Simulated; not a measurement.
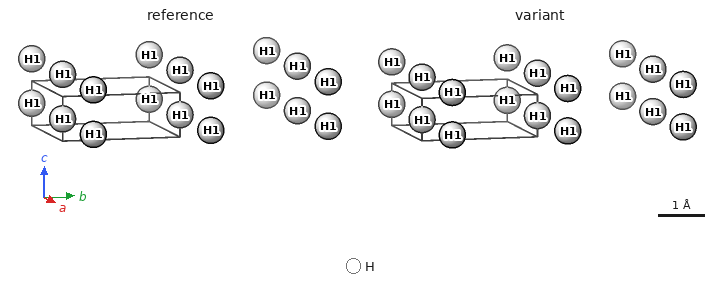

Left: a symmetric starting cell of H. Right: the same structure after one change, at the same scale. Style: ball-and-stick. Shown: the cell of the calculation, repeated 2 × 2 × 2 with one cell outlined, slightly off an axis.

Method: DFT PBE, scalar-relativistic, plane waves, PAW. Settings: plane-wave cutoff 420 eV; k-point mesh 14 × 14 × 34; occupations gaussian; smearing width 0.05 eV; no spin polarisation.

**What distinguishes the right structure from the left one?**

The cell is strained by −4.7 % along c and −1.7 % across it (volume −7.9 %), the atoms keeping their fractional coordinates. No relaxation follows. The starting cell wasn't computed here and needn't be at equilibrium, so the pressure needn't be due to the change alone.

**How do the computed properties respond?**

The pressure is 8.2 GPa (not all of it need come from the change, since the unchanged cell can be under pressure at this level too). The principal stresses (compression positive) are 19.2 GPa along c and 2.7 GPa across it. All forces vanish by symmetry. The space group stays P4/mmm (No. 123).

Cost: the PBE single point behind this needed 2.2 s on one thread (processor not recorded). The program was a development build.
